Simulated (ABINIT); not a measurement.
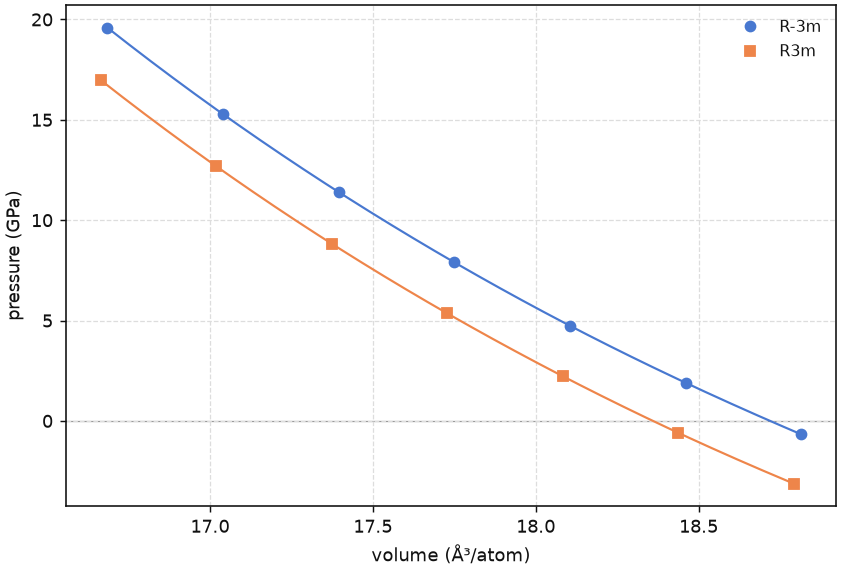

The figure shows the pressure against volume, with one curve for each structure, for MoS₂.

Method: plane-wave DFT, no spin polarisation; energies at scaled volumes of the given cell, shape and fractions fixed, counted from the fit's minimum, third-order Birch-Murnaghan fit (ABINIT 10.8.3). Level: PBE.

| setting | value |
| --- | --- |
| k mesh | 10×10×10 |
| occupations | Fermi–Dirac |
| smearing width | 0.05 eV |
| potentials | JTH PAW PBE v2.0 |
| wave cutoff | 544.2 eV |

The numbers behind the figure:

R-3m:
```tsv
volume (Å³/atom)	pressure (GPa)
16.685	19.59
17.040	15.28
17.395	11.40
17.750	7.90
18.105	4.74
18.460	1.90
18.815	-0.67
```

R3m:
```tsv
volume (Å³/atom)	pressure (GPa)
16.66	16.98
17.02	12.69
17.37	8.83
17.73	5.36
18.08	2.23
18.44	-0.59
18.79	-3.12
```

Keep in mind: pressures at fixed basis lie under the slope of the energies; the atomic fractions, and in a volume scan the shape, are frozen while scaling, which makes layered, chain and framework solids too stiff.

Of two timed runs behind this (PBE equation of state; inputs of 3 atoms), the shorter needed 32 min of wall time and the longer 33 min, on one thread of Arm Neoverse V1. Launch command: `abinit run.abi > log 2>&1`. The hosts were shared, so the times are rough.
